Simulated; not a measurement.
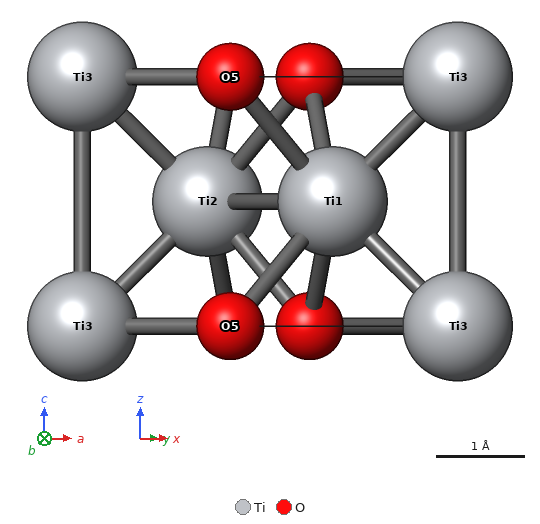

Solid TiO (P-62m): the ratio of the cell's length along z to its lengths across, counted as 1 for the reference, is changed at fixed volume (a c/a path), with the atoms kept at their fractional coordinates. x, y and z are the Cartesian axes of the input. The picture shows the reference cell. A ball-and-stick model of the cell of the calculation, seen along the b axis.

The calculation used DFT r2SCAN, scalar-relativistic, plane waves, PAW. (plane-wave cutoff 500 eV; k-point mesh 12 × 12 × 18; occupations gaussian; smearing width 0.15 eV; no spin polarisation). Energies (free energies at the smearing named) are counted from the relaxed crystal.

Input
```yaml
crystal:
  lattice:
    - [4.9801152658, 0.0, 0.0]
    - [-2.4900576329, 4.312906334, 0.0]
    - [0.0, 0.0, 2.8654226597]
  atoms:
    - { symbol: Ti, position: [0.6666666667, 0.3333333333, 0.5] }
    - { symbol: Ti, position: [0.3333333333, 0.6666666667, 0.5] }
    - { symbol: Ti, position: [0.0, 0.0, 0.0] }
    - { symbol: O, position: [0.6057670848, 0.6057670848, 0.0] }
    - { symbol: O, position: [0.3942329152, 0.0, 0.0] }
    - { symbol: O, position: [0.0, 0.3942329152, 0.0] }
basis:
  ecutwfc: 500
kpoints:
  mp_grid: { grid: [12, 12, 18] }
hamiltonian:
  xc: r2scan
scf:
  occupations: { method: gaussian, width: 0.15 }
output:
  forces: true
  stress: true
  eigenvalues: true
  write_density: true
  write_potential: true
  elf: true
  volumetric_format: npy
```

Run as
```bash
dft run input.yaml --threads 1 --pin off --max-ram 2560MiB --backend cpu --events-out ev --progress --plain --runs-dir out
```

Predict the energy profile (the relative ratio: 0.85, 0.92, 0.96, 1.00, 1.10, 1.20).

```
axial ratio over its reference value  energy change (meV/atom)
                                0.85                     184.6
                                0.92                      47.2
                                0.96                      11.1
                                1.00                       0.0
                                1.10                      52.9
                                1.20                     199.2
```

Of the computed points the lowest is at the relative ratio 1.00, 0.0 meV/atom. The end points stand at 184.6 meV/atom (0.85) and 199.2 meV/atom (1.20). The distortion keeps the space group P-62m. At the relative ratio 1.20 the cell of the drawing goes a 4.980 → 4.686 Å, b 4.980 → 4.686 Å, c 2.865 → 3.236 Å.

Timing: 6 of the runs behind this (r2SCAN single point; inputs of 6 atoms) took 2.1 to 3.2 min of wall time each (median 2.5 min), on one thread of Intel Xeon at 2.5 GHz (Skylake/Cascade Lake). The hosts were shared, and the program was a development build.
